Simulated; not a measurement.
## A series of single points on SnO₂

System: SnO₂ (6 atoms in the cell).
Method: DFT r2SCAN, scalar-relativistic, plane waves, PAW, no spin polarisation.

The 5 runs differ only in the geometry, by a strain of the cell at fixed fractional positions. Against run 3, the strain is εxz = η. The structure derives from an entry of the Crystallography Open Database.

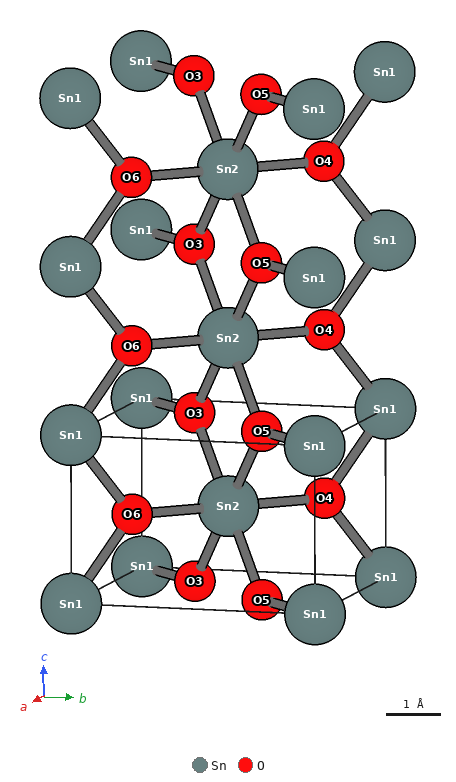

Figure 1. The structure of run 3 (ball-and-stick view of the cell of the calculation, repeated 1 × 1 × 3, seen slightly off an axis; atoms are numbered from 1 in the order of the input). An atom can appear more than once, as a periodic image.

### Input of run 3
```yaml
crystal:
  lattice:
    - [4.7602164794, 0.0, 0.0178508118]
    - [0.0, 4.7602164794, 0.0]
    - [0.0120021191, 0.0, 3.2005650981]
  atoms:
    - { symbol: Sn, position: [0.0, 0.0, 0.0] }
    - { symbol: Sn, position: [0.5, 0.5, 0.5] }
    - { symbol: O, position: [0.3058934983, 0.3058934983, 0.0] }
    - { symbol: O, position: [0.1941065017, 0.8058934983, 0.5] }
    - { symbol: O, position: [0.6941065017, 0.6941065017, 0.0] }
    - { symbol: O, position: [0.8058934983, 0.1941065017, 0.5] }
basis:
  ecutwfc: 500
kpoints:
  mp_grid: { grid: [6, 6, 8] }
hamiltonian:
  xc: r2scan
scf:
  occupations: { method: gaussian, width: 0.05 }
output:
  forces: true
  stress: true
  eigenvalues: true
```

Command:
```bash
dft run input.yaml --threads 1 --pin off --max-ram 2560MiB --backend cpu --events-out ev --progress --plain --runs-dir out
```

Run 2 differs from it as follows:
```diff
-    - [4.7602164794, 0.0, 0.0178508118]
+    - [4.7602164794, 0.0, -0.0714032472]
-    - [0.0120021191, 0.0, 3.2005650981]
+    - [-0.0480084765, 0.0, 3.2005650981]
```

### Results, with one run withheld

```tsv
run	strain parameter η (%)	free energy per atom, from the lowest run given (meV)	pressure (GPa)	gap on the mesh (eV)
1	−3.3750	15.73	0.74	1.77
2	−1.8750	?	?	?
3	0.0000	0.00	0.00	1.77
4	0.3750	0.75	0.04	1.77
5	0.7500	1.99	0.10	1.77
```

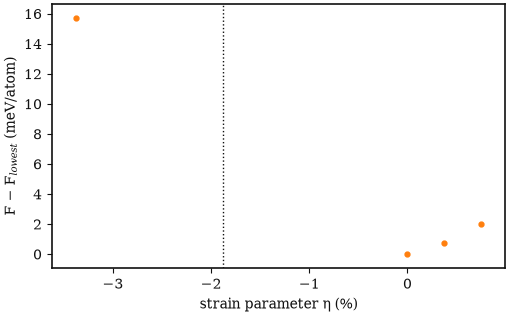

Figure 2. Free energy per atom of the runs given; the dotted line marks run 2.

What should run 2 give?

A quadratic polynomial in the coordinate, fitted to the 4 runs given, misses them by under 0.01 meV per atom. With x = η + 0.5625, it reads F = −0.18179 − 0.67124 x + 1.7729 x² (meV per atom). At run 2 it gives 3.75 meV per atom, and the run itself gives 3.74. The fit has its minimum at η = −0.3732 %.

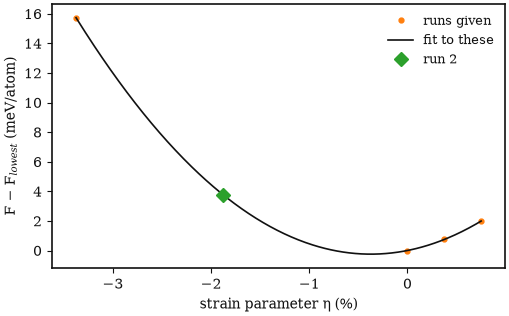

Figure 3. The fit and the withheld run.

### Output, shortened to warnings, some set-up lines, iterations and results (run 2)
```
Basis set: ecut = 500 eV, 1863 PW (Γ), exchange–correlation on 144×144×96 points (64 copies of the dense FFT grid, shifted against one another)
Symmetry: 4 space group operations
k-points: 104 of 288
Initial density: superposition of atomic densities (neutral atoms: chi_scale 0, normalization atom), corrected by the library's trained network
[...]
SCF iter   1: F=—  HF=-14352.300628 eV  |F-HF|=—  |Δ(HF+E_count)|=         —  Δρ=1.03e-2  dr2=5.60e-2  dr2_τ=2.70e-1  ethr=1.77e-3  ⟨swp⟩=5.9  Hψ=14501  notcnv=0  defer=17
SCF iter   2: F=—  HF=-14352.404926 eV  |F-HF|=—  |Δ(HF+E_count)|=   1.04e-1  Δρ=6.12e-3  dr2=1.49e-2  dr2_τ=9.98e-4  ethr=1.08e-4  ⟨swp⟩=2.0  Hψ=6261  notcnv=0  defer=187
SCF iter   3: F=—  HF=-14352.403966 eV  |F-HF|=—  |Δ(HF+E_count)|=   9.59e-4  Δρ=8.22e-4  dr2=4.59e-4  dr2_τ=9.98e-5  ethr=2.87e-5  ⟨swp⟩=1.0  Hψ=3141  notcnv=0  defer=83
SCF iter   4: F=—  HF=-14352.404054 eV  |F-HF|=—  |Δ(HF+E_count)|=   8.73e-5  Δρ=2.83e-4  dr2=4.18e-5  dr2_τ=4.32e-6  ethr=8.82e-7  ⟨swp⟩=2.1  Hψ=4744  notcnv=0  defer=83
SCF iter   5: F=—  HF=-14352.404060 eV  |F-HF|=—  |Δ(HF+E_count)|=   6.72e-6  Δρ=1.21e-4  dr2=1.22e-5  dr2_τ=7.21e-7  ethr=8.04e-8  ⟨swp⟩=2.1  Hψ=4835  notcnv=0  defer=83
SCF iter   6: F=—  HF=-14352.404058 eV  |F-HF|=—  |Δ(HF+E_count)|=   2.73e-6  Δρ=5.72e-5  dr2=2.51e-6  dr2_τ=7.54e-8  ethr=2.35e-8  ⟨swp⟩=2.1  Hψ=5620  notcnv=0  defer=83
SCF iter   7: F=-14352.404057 eV  HF=-14352.404057 eV  |F-HF|=1.72e-8  |Δ(HF+E_count)|=   6.31e-7  Δρ=7.46e-6  dr2=3.71e-8  dr2_τ=2.02e-9  ethr=1.92e-10  ⟨swp⟩=8.2  Hψ=16118  …
SCF 1 converged in 7 iterations: F = -14352.404057 eV  dr2 = 3.71e-8
SCF converged after 7 iterations
Free energy (F): -14352.404057 eV
Harris-Foulkes:  -14352.404057 eV  (|F-HF|=1.72e-8)
Internal energy: -14352.404057 eV  (E = F + TS)
E sigma→0 (E₀):  -14352.404057 eV
Fermi energy:    9.773399 eV
--- Per-component energies (eV) ---
  E_band       = -164.784253
  E_kinetic    = 1085.821254
  E_local      = -2885.637843  (includes V_loc(G=0)·N_el)
  E_nonlocal   = 131.551312
  E_hartree    = 1502.168056
  E_xc         = -1035.843484
  E_vxc        = -622.721081  (∫ρ·V_xc dr)
  E_paw        = -8986.273392  (= ΣΔE_a)
  E_vpaw       = -917.439801  (= ΣTr[D̂ρ^β])
  E_aug_tail   = 0.003948  (compensation charges beyond the density's cutoff)
  E_vtau       = 39.298540  (kinetic-family band-sum trace: ∫τ·v_τ [+ j·A + Jᵃ·Aᵃ] dr)
  E_ewald      = -4165.536785
  E_core_change = 1.342876  (= ΣΔE_core)
  E_smearing   = -0.000000  (= −TS)
  E_closure    = 0.000000  (closes the sum)
  Σ components = -14352.404057   (vs F -14352.404057, Δ=0.00e0)
--- Forces (eV/Å), atoms counted from 1 ---
  atom   1  Sn    -0.00000000     0.00000000     0.00000000
  atom   2  Sn     0.00000000     0.00000000     0.00000000
  atom   3  O     -0.00820349    -0.00597852    -0.15246065
  atom   4  O      0.00820349    -0.00597852     0.15246065
  atom   5  O      0.00820349     0.00597852     0.15246065
  atom   6  O     -0.00820349     0.00597852    -0.15246065
  max |Σ_I F_I| component: 0.00e0 eV/Å
--- Stress (GPa, compression-positive) ---
        0.172859      -0.000000       3.520144
       -0.000000       0.127791       0.000000
        3.520143       0.000000       0.229642
  P = ⅓ Tr σ = 0.1768 GPa (1.768 kbar)
```

Run times: 5 timed runs behind this (r2SCAN single point; inputs of 6 atoms) took 12 to 13 s of wall time each (median 13 s), on one thread of Intel Xeon 6975P-C (Granite Rapids). The hosts were shared with other jobs. The program was a development build.
